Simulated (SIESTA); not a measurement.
# Energy of Cs2AgBiBr6 along an even scaling of the cell

System: Cs2AgBiBr6 (Fm-3m, 10 atoms in the cell).
Method: Kohn-Sham DFT of a periodic cell, LDA, PseudoDojo 0.4 standard, converted to PSML, no spin polarisation (SIESTA 5.4.2).

The 7 runs differ only in the geometry, by an even scaling of the cell at fixed fractional positions. The structure derives from an entry of the Crystallography Open Database.

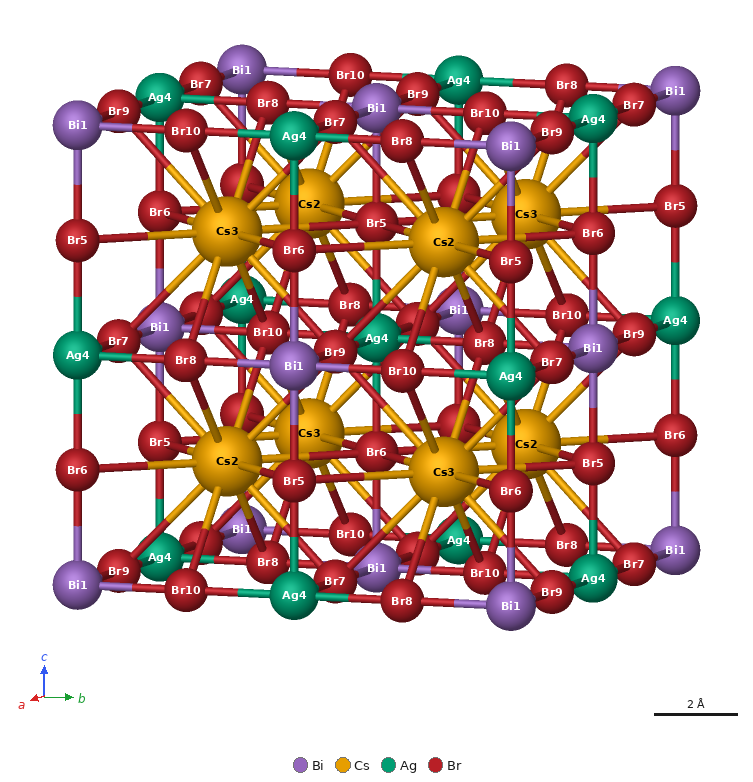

Figure 1. The structure of run 4 (ball-and-stick view of the cell 4 times as large as that of the calculation, set on its symmetry axes, seen slightly off an axis; atoms are numbered from 1 in the order of the input). An atom can appear more than once, as a periodic image.

## Input of run 4
```
SystemName                      Cs2AgBiBr6
SystemLabel                     Cs2AgBiBr6
NumberOfSpecies                 4
NumberOfAtoms                   10
%block ChemicalSpeciesLabel
  1  83 Bi
  2  55 Cs
  3  47 Ag
  4  35 Br
%endblock ChemicalSpeciesLabel

LatticeConstant                 1.0 Ang
%block LatticeVectors
     0.0000000000     5.6161000000     5.6161000000
     5.6161000000     0.0000000000     5.6161000000
     5.6161000000     5.6161000000     0.0000000000
%endblock LatticeVectors
AtomicCoordinatesFormat         Fractional
%block AtomicCoordinatesAndAtomicSpecies
     0.0000000000     0.0000000000     0.0000000000  1  Bi
     0.7500000000     0.7500000000     0.7500000000  2  Cs
     0.2500000000     0.2500000000     0.2500000000  2  Cs
     0.5000000000     0.5000000000     0.5000000000  3  Ag
     0.7494500000     0.7494500000     0.2505500000  4  Br
     0.2505500000     0.2505500000     0.7494500000  4  Br
     0.7494500000     0.2505500000     0.2505500000  4  Br
     0.7494500000     0.2505500000     0.7494500000  4  Br
     0.2505500000     0.7494500000     0.7494500000  4  Br
     0.2505500000     0.7494500000     0.2505500000  4  Br
%endblock AtomicCoordinatesAndAtomicSpecies

%block kgrid.MonkhorstPack
    3   0   0  0.0
    0   3   0  0.0
    0   0   3  0.0
%endblock kgrid.MonkhorstPack
XC.Functional                   LDA
XC.Authors                      PW92
PAO.BasisSize                   DZP
PAO.EnergyShift                 0.003 Ry
Mesh.Cutoff                     800 Ry
OccupationFunction              FD
ElectronicTemperature           0.05 eV
MaxSCFIterations                120
SCF.MustConverge                false
SCF.Mixer.Method                Pulay
SCF.Mixer.Weight                0.25
SCF.Mixer.History               8
SCF.DM.Tolerance                5.0e-05
SCF.H.Tolerance                 1.0e-03 eV
WriteForces                     true
Charge.Mulliken                 end
%block PAO.Basis
  Bi 4
  n=6 0 2
    5.772 0.000
  n=6 1 2
    8.049 0.000
  n=5 2 2
    3.889 0.000
  n=6 2 1
    8.049
  Cs 5
  n=5 0 2
    4.696 0.000
  n=6 0 2
    9.500 0.000
  n=5 1 2
    5.749 0.000
  n=6 1 1
    9.500
  n=5 2 1
    7.000
  Ag 5
  n=4 0 2
    2.727 0.000
  n=5 0 2
    7.811 0.000
  n=4 1 2
    3.107 0.000
  n=5 1 1
    7.811
  n=4 2 2
    5.129 0.000
%endblock PAO.Basis
```

Command:
```bash
siesta Cs2AgBiBr6.fdf > Cs2AgBiBr6.out 2>&1
```

Run 2 differs from it as follows:
```diff
-     0.0000000000     5.6161000000     5.6161000000
-     5.6161000000     0.0000000000     5.6161000000
-     5.6161000000     5.6161000000     0.0000000000
+     0.0000000000     5.5401974523     5.5401974523
+     5.5401974523     0.0000000000     5.5401974523
+     5.5401974523     5.5401974523     0.0000000000
```

## Results, with one run withheld

```csv
run,volume per atom (Å³),"free energy per atom, from the lowest run given (meV)",pressure (GPa),gap on the mesh (eV)
1,33.301,1.07,0.86,1.80
2,34.010,?,?,?
3,34.718,0.00,−0.55,1.81
4,35.427,3.79,−1.14,1.81
5,36.136,10.01,−1.66,1.82
6,36.844,18.41,−2.12,1.82
7,37.553,28.74,−2.53,1.82
```

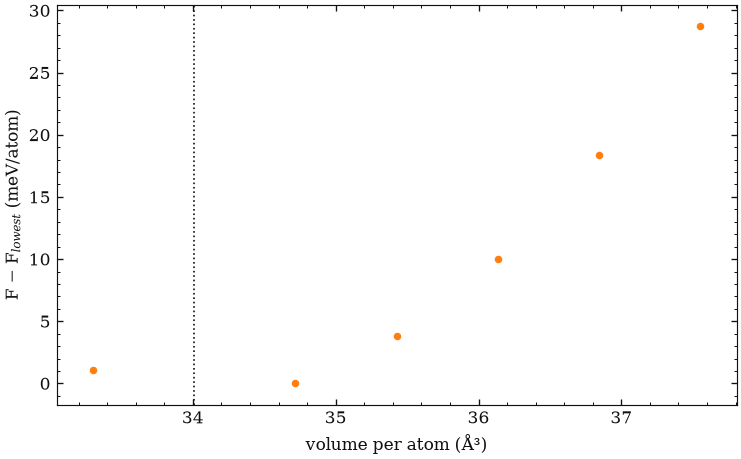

Figure 2. Free energy per atom of the runs given; the dotted line marks run 2.

Estimate the energy of run 2 from the others.

A cubic polynomial in V^(−2/3) (the Birch–Murnaghan form), fitted to the 6 runs given, misses them by at most 0.01 meV per atom. With x = V^(−2/3) − 0.09238 Å⁻², it reads F = 5.2095 − 4644.2 x + 8.5162e+05 x² + 3.4811e+06 x³ (meV per atom). At run 2 it gives −1.02 meV per atom, and the run itself gives −1.02. The slope of the fit gives a pressure −dF/dV of 0.11 GPa there, and the run prints 0.11 GPa. The fit has its minimum at 34.118 Å³ per atom, where V d²F/dV² gives 33.2 GPa. Cell shape and fractional positions are held, so this is the stiffness under even scaling; the relaxed bulk modulus wasn't computed.

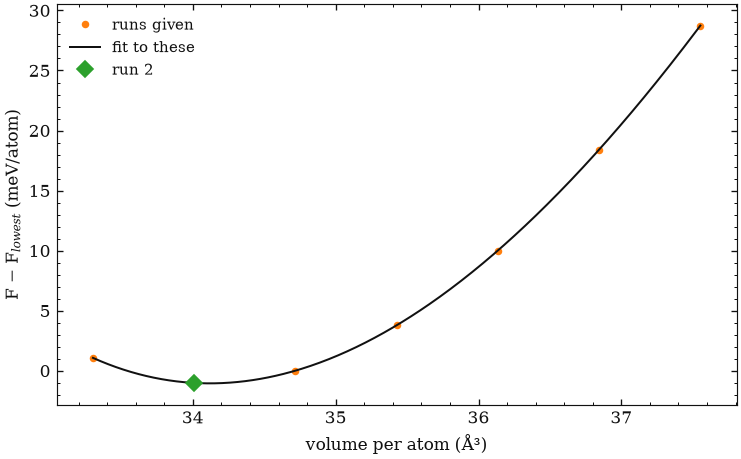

Figure 3. The fit and the withheld run.

## Some lines of the output (run 2)
```
[...]
outcell: Cell volume (Ang**3)        :    340.0993
stepf: Fermi-Dirac step function
siesta: Etot    =    -10303.583808
siesta: FreeEng =    -10303.583811
        iscf     Eharris(eV)        E_KS(eV)     FreeEng(eV)     dDmax    Ef(eV) dHmax(eV)
siesta: E_KS(eV) =           -10307.6850
siesta: E_KS - E_eggbox =    -10307.6850
siesta: Etot    =    -10307.685016
siesta: FreeEng =    -10307.685016
siesta:         Fermi =      -4.952324
siesta: Cell volume =        340.099290 Ang**3
    Orbital volume contribution        =           9.902368 eV
```

Notes: Points of doubt noted for this run: mulliken charges mean little with such far-reaching orbitals. Spin–orbit coupling is left out, which matters for Bi. With a small basis of atomic orbitals these values can differ much from converged plane-wave results.

Run times: 7 timed runs behind this (LDA single point; inputs of 10 atoms) took 1.9 to 2.3 min of wall time each (median 2.1 min), on one thread of Arm Neoverse V2. Launch command of the longest: `siesta < Cs2AgBiBr6.fdf > Cs2AgBiBr6.out 2>&1`. The hosts were shared, so the times are rough.
